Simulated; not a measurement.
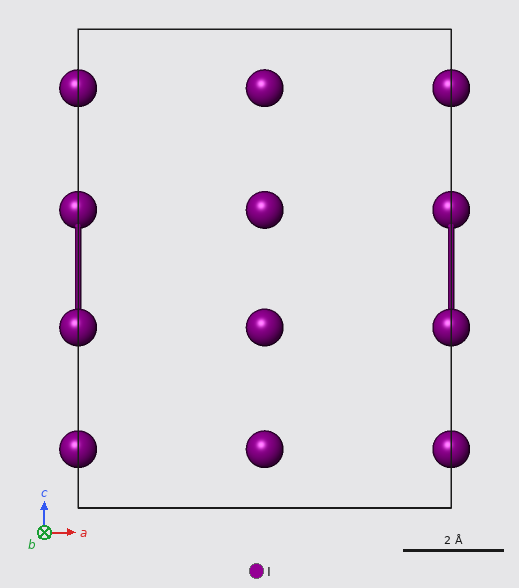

We look at a ball-and-stick model of the crystal along the b axis. The edges of the conventional unit cell are marked.

Edges and angles: a = 7.52 Å, b = 4.38 Å, c = 9.65 Å, α = 90.00°, β = 90.00°, γ = 90.00°.

Sticks join I–I up to 3.22 Å (cut-off distances).

Question: How many atoms belong to the cell?

Answer: 8 (iodine), counting shared atoms by their share.

Question: Which of the Bravais lattices applies?

Answer: Base-centred orthorhombic.

Question: What are the neighbours of I?

Answer: One I at about 2.8 Å.

Question: Is the bonded network molecular, chain-like, layered or three-dimensional?

Answer: The bonds build separate I2 groups.

Its origin is a measured structure from the Crystallography Open Database, with elements exchanged, so it need not be a known form of the compound. What is shown is the relaxed result from DFT PBEsol, scalar-relativistic, plane waves, PAW.

Cost: the PBEsol cell relaxation behind this (4 atoms in its input) took 3 min of wall time on one thread of Arm Neoverse V1, with a peak memory of 0.58 GiB. The host was shared, so the time is rough. The program was a development build.
